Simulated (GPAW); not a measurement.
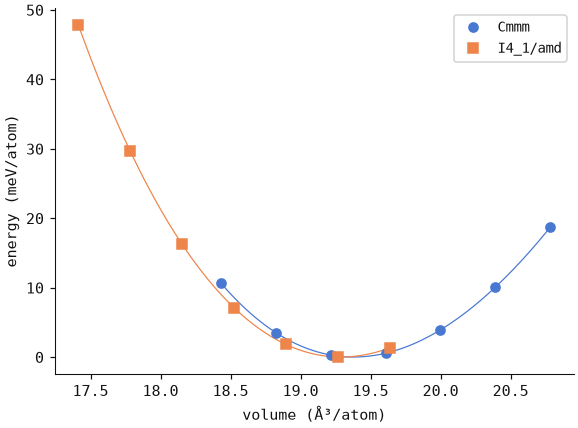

Plotted: energy against volume, with one curve for each structure, for Ge. Each energy curve has its own zero, so the curves don't rank the structures.

Calculation (GPAW 26.7.0): PAW DFT in plane waves, on a grid or in atomic orbitals, no spin polarisation; energies at scaled volumes of the given cell, shape and fractions fixed, counted from the fit's minimum, third-order Birch-Murnaghan fit. Level: PBE.

occupations Fermi–Dirac; smearing width 0.05 eV; potentials GPAW PAW data sets (gpaw data 1.2.1); wave cutoff 600 eV.

Settings that differ: Cmmm: k mesh 11×11×10; I4_1/amd: k mesh 11×11×11.

Tabulate the plotted points.

Cmmm:
```json
{"volume (Å³/atom)": "18.43", "energy (meV/atom)": "10.67"}
{"volume (Å³/atom)": "18.82", "energy (meV/atom)": "3.53"}
{"volume (Å³/atom)": "19.21", "energy (meV/atom)": "0.30"}
{"volume (Å³/atom)": "19.61", "energy (meV/atom)": "0.55"}
{"volume (Å³/atom)": "20.00", "energy (meV/atom)": "3.92"}
{"volume (Å³/atom)": "20.39", "energy (meV/atom)": "10.08"}
{"volume (Å³/atom)": "20.78", "energy (meV/atom)": "18.72"}
```

I4_1/amd:
```json
{"volume (Å³/atom)": "17.41", "energy (meV/atom)": "47.86"}
{"volume (Å³/atom)": "17.78", "energy (meV/atom)": "29.68"}
{"volume (Å³/atom)": "18.15", "energy (meV/atom)": "16.27"}
{"volume (Å³/atom)": "18.52", "energy (meV/atom)": "7.13"}
{"volume (Å³/atom)": "18.89", "energy (meV/atom)": "1.83"}
{"volume (Å³/atom)": "19.27", "energy (meV/atom)": "0.00"}
{"volume (Å³/atom)": "19.64", "energy (meV/atom)": "1.31"}
```

Limits of the calculation: the atomic fractions, and in a volume scan the shape, are frozen while scaling, which makes layered, chain and framework solids too stiff.

Cost: of two timed runs behind this (PBE equation of state), the shorter took 94 s of wall time and the longer 3.2 min, on one thread of Arm Neoverse V2. The hosts were shared, so the times are rough.
